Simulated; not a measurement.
Input

```
crystal:
  lattice:
    - [3.28372772, 0.0, 0.0]
    - [0.0, 34.85703099, 0.0]
    - [0.0, 0.0, 4.63208471]
  atoms:
    - { symbol: P, position: [0.0, 0.97026143, 0.59215072] }
    - { symbol: P, position: [0.0, 0.02973857, 0.40784928] }
    - { symbol: P, position: [0.5, 0.02973857, 0.09215072] }
    - { symbol: P, position: [0.5, 0.97026143, 0.90784928] }
kpoints:
  mp_grid: { grid: [8, 2, 6] }
hamiltonian:
  xc: pbe
  dispersion: d3bj
scf:
  occupations: { method: fermi_dirac, width: 0.02 }
relax:
  f_tol: 0.005
  cell: {}
output:
  write_density: true
  write_potential: true
  elf: true
  volumetric_format: npy
```

Run with:

```sh
dft run input.yaml --threads 2 --pin off --max-ram 2211MiB --backend cpu --events-out ev --progress --plain --runs-dir out
```

Below, planes, directions and counts refer to the conventional cell (a = 3.30 Å, b = 34.88 Å, c = 4.44 Å, α = 90.00°, β = 90.00°, γ = 90.00°).

The fields are those of the relaxed geometry.

Space group Pmna; a cell that goes back to a database of computed crystals (as listed there, or changed since), not necessarily the ambient phase; started from the database structure prototype, which need not be the ambient phase.

Method: DFT, PBE-D3(BJ), plane waves, PAW.

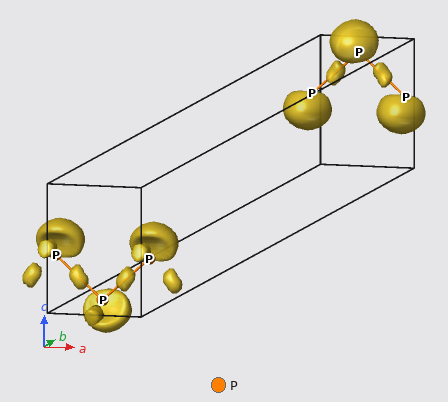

P. Isosurface of the ELF at 0.85 (yellow), seen slightly off an axis. Only the valence region is drawn (cores and ρ < 0.01 e/Å³ removed). Sticks mark near contacts.

**Describe the localisation domains.**

The surface consists of six regions between bonded P–P atoms (shared pairs) and four lobes on P, pointing away from the bonds (lone pairs), counted in one cell of 4 atoms. Any copies at cell faces, edges or corners count once. Along the contacts the grid gives the following. P–P (2.22 Å): the ELF peaks at about 0.90 between the atoms; a shared electron pair.

Timing: the PBE-D3(BJ) relaxation behind this (4 atoms in its input) took 48 s on 2 threads of Arm Neoverse V2, with a peak memory of 0.74 GiB. The host was shared, so the time is rough. The program was a development build.
